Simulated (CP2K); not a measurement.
## Single-point calculation of ZrO₂

System: ZrO₂ (Fm-3m, 3 atoms in the cell).
Method: with the settings of its input (CP2K 2026.2).

The structure derives from an entry of the Crystallography Open Database. The geometry comes from this level: r2SCAN. It belongs to a series of runs on one base structure; here: XC_FUNCTIONAL = BP.

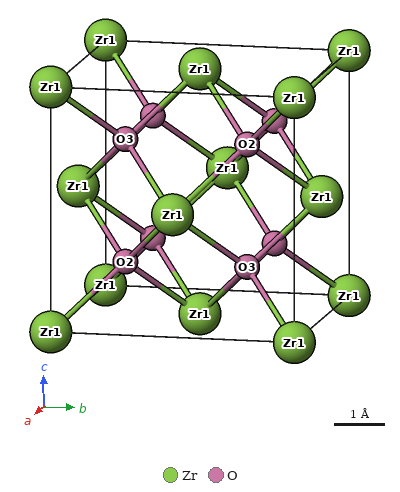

Figure 1. The input geometry (ball-and-stick view of the cell 4 times as large as that of the calculation, set on its symmetry axes, seen slightly off an axis; atoms are numbered from 1 in the order of the input). An atom can appear more than once, as a periodic image. Near neighbours in the periodic cell (some may lie outside the picture): Zr has 8 O at 2.20 Å; O has 4 Zr at 2.20 Å.

**The input**
```
&GLOBAL
 PROJECT run
 RUN_TYPE ENERGY_FORCE
 PRINT_LEVEL LOW
&END GLOBAL
&FORCE_EVAL
 METHOD QS
 STRESS_TENSOR ANALYTICAL
 &DFT
  BASIS_SET_FILE_NAME BASIS_MOLOPT
  POTENTIAL_FILE_NAME GTH_POTENTIALS
  &QS
   EXTRAPOLATION USE_GUESS
  &END QS
  &MGRID
   CUTOFF 500
   REL_CUTOFF 50
  &END MGRID
  &XC
   &XC_FUNCTIONAL BP
   &END XC_FUNCTIONAL
  &END XC
  &KPOINTS
   SCHEME MONKHORST-PACK 5 5 5
   SYMMETRY F
   FULL_GRID F
  &END KPOINTS
  &SCF
   ADDED_MOS 9
   EPS_SCF 1e-6
   MAX_SCF 80
   &DIAGONALIZATION
   &END DIAGONALIZATION
   &MIXING
    METHOD BROYDEN_MIXING
    ALPHA 0.3
   &END MIXING
   &SMEAR
    METHOD FERMI_DIRAC
    ELECTRONIC_TEMPERATURE [K] 232
   &END SMEAR
   &PRINT
    &ITERATION_INFO
    &END ITERATION_INFO
   &END PRINT
  &END SCF
  &PRINT
   &BAND_STRUCTURE
    FILE_NAME bands.bs
    ADDED_MOS 6
    &KPOINT_SET
     UNITS B_VECTOR
     SPECIAL_POINT 0.00000000 0.00000000 0.00000000
     NPOINTS 0
    &END KPOINT_SET
    &KPOINT_SET
     UNITS B_VECTOR
     SPECIAL_POINT 0.50000000 0.00000000 0.50000000
     NPOINTS 0
    &END KPOINT_SET
    &KPOINT_SET
     UNITS B_VECTOR
     SPECIAL_POINT 0.62500000 0.25000000 0.62500000
     NPOINTS 0
    &END KPOINT_SET
    &KPOINT_SET
     UNITS B_VECTOR
     SPECIAL_POINT 0.37500000 0.37500000 0.75000000
     NPOINTS 0
    &END KPOINT_SET
    &KPOINT_SET
     UNITS B_VECTOR
     SPECIAL_POINT 0.50000000 0.50000000 0.50000000
     NPOINTS 0
    &END KPOINT_SET
    &KPOINT_SET
     UNITS B_VECTOR
     SPECIAL_POINT 0.50000000 0.25000000 0.75000000
     NPOINTS 0
    &END KPOINT_SET
    &KPOINT_SET
     UNITS B_VECTOR
     SPECIAL_POINT 0.00000000 0.50000000 0.50000000
     NPOINTS 0
    &END KPOINT_SET
   &END BAND_STRUCTURE
  &END PRINT
 &END DFT
 &SUBSYS
  &CELL
   A 3.59876852 0.00000000 0.00000000
   B 1.79938426 3.11662496 0.00000000
   C 1.79938426 1.03887499 2.93838219
  &END CELL
  &COORD
   SCALED
   Zr -0.00000000 0.00000000 0.00000000
   O 0.25000000 0.25000000 0.25000000
   O 0.75000000 0.75000000 0.75000000
  &END COORD
  &KIND Zr
   BASIS_SET SZV-MOLOPT-SR-GTH
   POTENTIAL GTH-PBE
  &END KIND
  &KIND O
   BASIS_SET SZV-MOLOPT-SR-GTH
   POTENTIAL GTH-PBE
  &END KIND
 &END SUBSYS
 &PRINT
  &STRESS_TENSOR
  &END STRESS_TENSOR
  &FORCES
  &END FORCES
 &END PRINT
&END FORCE_EVAL
```

Launched with:
```bash
cp2k.psmp -i run.inp
```

**Output**
```
dl170f

 CP2K| version string:                                       CP2K version 2026.2
 CP2K|            -lib tblite libvori libbqb
 CP2K| Input file name                                                   run.inp

 GLOBAL| Force Environment number                                              1
 GLOBAL| Cholesky decomposition library                                ScaLAPACK
 GLOBAL| Direct generalized diagonalization requested                          F
 GLOBAL| Matrix multiplication library                                 ScaLAPACK

 GENERATE|  Preliminary Number of Bonds generated:                             0
 GENERATE|  Achieved consistency in connectivity generation.

 *******************************************************************************
 *******************************************************************************
 **                                                                           **
 **     #####                         ##              ##                      **
 **    ##   ##            ##          ##              ##                      **
 **   ##     ##                       ##            ######                    **
 **   ##     ##  ##   ##  ##   #####  ##  ##   ####   ##    #####    #####    **
 **   ##     ##  ##   ##  ##  ##      ## ##   ##      ##   ##   ##  ##   ##   **
 **   ##  ## ##  ##   ##  ##  ##      ####     ###    ##   ######   ######    **
 **    ##  ###   ##   ##  ##  ##      ## ##      ##   ##   ##       ##        **
 **     #######   #####   ##   #####  ##  ##  ####    ##    #####   ##        **
 **           ##                                                    ##        **
 **                                                                           **
 **                                                ... make the atoms dance   **
 **                                                                           **
 **                      J. Chem. Phys. 152, 194103 (2020)                    **
 **                                                                           **
 *******************************************************************************

 *** available. The full set of unoccupied MOs will be used. Use           ***
 *** 'ADDED_MOS -1' to always use all available MOs and to get rid of this ***
 *** warning.                                                              ***

 TOTAL NUMBERS AND MAXIMUM NUMBERS

  Total number of            - Atomic kinds:                                   2
                             - Atoms:                                          3
                             - Shell sets:                                     3
                             - Shells:                                         8
                             - Primitive Cartesian functions:                 17
                             - Cartesian basis functions:                     19
                             - Spherical basis functions:                     18

  Maximum angular momentum of- Orbital basis functions:                        2
                             - Local part of the GTH pseudopotential:          2
                             - Non-local part of the GTH pseudopotential:      4

 SCF PARAMETERS         Density guess:                                    ATOMIC
                        --------------------------------------------------------
                        max_scf:                                              80
                        max_scf_history:                                       0
                        max_diis:                                              4
                        --------------------------------------------------------
                        eps_scf:                                        1.00E-06
                        eps_scf_history:                                0.00E+00
                        eps_diis:                                       1.00E-01
                        eps_eigval:                                     1.00E-05
                        --------------------------------------------------------
                        level_shift [a.u.]:                             0.000000
                        added MOs                                         6    0
                        --------------------------------------------------------
                        Mixing method:                            BROYDEN_MIXING
                                                charge density mixing in g-space
                        --------------------------------------------------------
                        Smear method:                                FERMI_DIRAC
                        Electronic temperature [K]:                        232.0
                        Electronic temperature [a.u.]:                  7.35E-04
                        Accuracy threshold:                             1.00E-10
                        --------------------------------------------------------
                        No outer SCF

 Extrapolation method: initial_guess

 Number of electrons:                                                         24
 Number of occupied orbitals:                                                 12
 Number of molecular orbitals:                                                18

 Number of orbital functions:                                                 18
 Number of independent orbital functions:                                     18

 SCF WAVEFUNCTION OPTIMIZATION

  ------------------------------------------------------------------------------
     1 NoMix/Diag. 0.30E+00    0.5     1.93916478       -79.7075721428 -7.97E+01
     2 Broy./Diag. 0.30E+00    0.8     0.19110740       -76.7448852907  2.96E+00
     3 Broy./Diag. 0.30E+00    0.8     0.15521873       -78.7120985763 -1.97E+00
     4 Broy./Diag. 0.30E+00    0.8     0.06591523       -79.4799788390 -7.68E-01
     5 Broy./Diag. 0.30E+00    0.8     0.03085066       -79.2559426109  2.24E-01
     6 Broy./Diag. 0.30E+00    0.8     0.00474976       -79.4317344795 -1.76E-01
     7 Broy./Diag. 0.30E+00    0.8     0.00050415       -79.4058161687  2.59E-02
     8 Broy./Diag. 0.30E+00    0.8     0.00010786       -79.4036918680  2.12E-03
     9 Broy./Diag. 0.30E+00    0.8     0.00000256       -79.4031366109  5.55E-04
    10 Broy./Diag. 0.30E+00    0.8     0.00000161       -79.4031355334  1.08E-06
    11 Broy./Diag. 0.30E+00    0.8     0.00000005       -79.4031355255  7.97E-09

  *** SCF run converged in    11 steps ***

  Electronic density on regular grids:        -23.9999999911        0.0000000089
  Core density on regular grids:               23.9999999989       -0.0000000011
  Total charge density on r-space grids:        0.0000000078
  Total charge density g-space grids:           0.0000000078

  Overlap energy of the core charge distribution:               0.00000000000053
  Self energy of the core charge distribution:               -169.48145674403702
  Core Hamiltonian energy:                                     44.43732173979431
  Hartree energy:                                              59.04218066448800
  Exchange-correlation energy:                                -13.40118118570716
  Electronic entropic energy:                                  -0.00000000000000
  Fermi energy:                                                 0.44580819234892

  Total energy:                                               -79.40313552546132
  Total energy (extrapolated to T->0):                        -79.40313552546132

 KPOINTS| Band Structure Calculation
 KPOINTS| Number of k-point sets                                               7
 KPOINTS| Number of added MOs/bands                                            6
 KPOINTS| Number of k-points in set    1                                       1
 KPOINTS| In units of b-vector [2pi/Bohr]
 KPOINTS| Special point     1 not specifi     0.000000     0.000000     0.000000
 KPOINTS| Time for k-point line                                            0.003
 KPOINTS| Number of k-points in set    2                                       1
 KPOINTS| In units of b-vector [2pi/Bohr]
 KPOINTS| Special point     1 not specifi     0.500000     0.000000     0.500000
 KPOINTS| Time for k-point line                                            0.003
 KPOINTS| Number of k-points in set    3                                       1
 KPOINTS| In units of b-vector [2pi/Bohr]
 KPOINTS| Special point     1 not specifi     0.625000     0.250000     0.625000
 KPOINTS| Time for k-point line                                            0.003
 KPOINTS| Number of k-points in set    4                                       1
 KPOINTS| In units of b-vector [2pi/Bohr]
 KPOINTS| Special point     1 not specifi     0.375000     0.375000     0.750000
 KPOINTS| Time for k-point line                                            0.003
 KPOINTS| Number of k-points in set    5                                       1
 KPOINTS| In units of b-vector [2pi/Bohr]
 KPOINTS| Special point     1 not specifi     0.500000     0.500000     0.500000
 KPOINTS| Time for k-point line                                            0.003
 KPOINTS| Number of k-points in set    6                                       1
 KPOINTS| In units of b-vector [2pi/Bohr]
 KPOINTS| Special point     1 not specifi     0.500000     0.250000     0.750000
 KPOINTS| Time for k-point line                                            0.003
 KPOINTS| Number of k-points in set    7                                       1
 KPOINTS| In units of b-vector [2pi/Bohr]
 KPOINTS| Special point     1 not specifi     0.000000     0.500000     0.500000
 KPOINTS| Time for k-point line                                            0.003

 ENERGY| Total FORCE_EVAL ( QS ) energy [hartree]            -79.403133258423793

 FORCES| Atomic forces [hartree/bohr]
 FORCES|   Atom     x               y               z               |f|
 FORCES|      1  2.69793111E-14  3.87896126E-08  3.19749993E-08   5.02696193E-08
 FORCES|      2  1.44963901E-07  1.51160809E-07  1.07685617E-07   2.35500138E-07
 FORCES|      3 -1.44963974E-07 -1.89896282E-07 -1.39811444E-07   2.76807499E-07
 FORCES| Sum    -4.63542262E-14  5.41400939E-11 -1.50827396E-10
 FORCES| Total atomic force                                       1.60249978E-10

 STRESS| Analytical stress tensor [bar]
 STRESS|                        x                   y                   z
 STRESS|      x        8.21288404622E+04  -2.04809830509E-01  -1.44822492406E-01
 STRESS|      y       -2.04809830509E-01   8.21322338844E+04  -1.98621961600E+00
 STRESS|      z       -1.44822492406E-01  -1.98621961600E+00   8.21343148089E+04
 STRESS| 1/3 Trace                                             8.21317963851E+04
 STRESS| Determinant                                           5.54030871105E+14

 STRESS| Eigenvectors and eigenvalues of the analytical stress tensor [bar]
 STRESS|                        1                   2                   3
 STRESS| Eigenvalues   8.21288122145E+04   8.21310603085E+04   8.21355166324E+04
 STRESS|      x           0.993704755571     -0.111998455965     -0.002684141893
 STRESS|      y           0.094452052397      0.850427916483     -0.517543397856
 STRESS|      z           0.060246730652      0.514031812953      0.855652748910
```

**Results in brief**

| quantity | value |
| --- | --- |
| outcome | converged |
| space group (tolerance 0.01 Å) | Fm-3m (225) |
| electrons treated | 24 |
| free energy | −2160.6693 eV |
| band gap | 2.07 eV |
| pressure | 8.21 GPa |
| largest force (length of the vector) | under 0.001 eV/Å |
| hardware | 2 threads of Arm Neoverse V1, 24 GiB of memory available, shared host |
| wall time | 11 s (CPU time 19 s) |
| peak memory | 0.24 GiB |

Settings noted for this run: XC_FUNCTIONAL = BP. The cell is under a pressure of 8.2 GPa at this level, so it is not at its volume of zero pressure.
